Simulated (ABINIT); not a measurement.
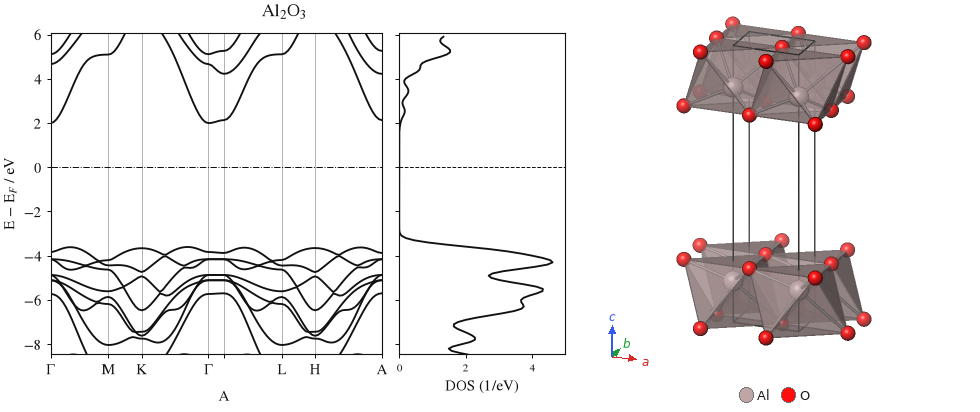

Band structure and density of states, beside the structure. Energies are counted from the Fermi level. The path runs straight from each named point to the next. The DOS curve is built from the levels of the k mesh with Gaussians 0.55 eV wide, which also blur the band edges; ripples of that width can come from the mesh.

System: Al2O3, space group P-6m2, 5 atoms in the cell.

Space group P-6m2 (No. 187). a = 2.884 Å, b = 2.884 Å, c = 9.337 Å, α = 90.00°, β = 90.00°, γ = 120.00°
```tsv
atom	site	symmetry	x	y	z
Al	2g	3m.	0.0000	0.0000	0.8500
O	2h	3m.	0.3333	0.6667	0.7777
O	1e	-6m2	0.6667	0.3333	0.0000
```

Level of theory: r2SCAN, JTH PAW PBE v2.0, no spin polarisation, no spin-orbit coupling, 11×11×3 k mesh, 762 eV cutoff; code ABINIT.

Q: Metal, semiconductor or insulator, and what is the gap?

A: The material is gapped. The gap along this path is 5.60 eV and indirect, from the valence-band top between K and Γ to the conduction-band bottom at Γ; the smallest direct gap is 5.83 eV, at Γ. At H the top valence band lies only 0.05 eV lower.

Q: What are the direct gaps at A, Γ and M?

A: The direct gaps are 6.00 eV at A, 5.83 eV at Γ and 9.29 eV at M.

The PAW data sets were made with another functional. LDA, GGA and most meta-GGA functionals understate gaps. The cell is at −5 GPa in this functional. The usual form of Al2O3 is corundum.

Run time: a run of the r2SCAN band structure behind this (5 atoms in its input) took 9.8 min on one thread of Arm Neoverse V2. The command was `abinit run.abi > log 2>&1`. The host was shared with other jobs, which can slow a run.
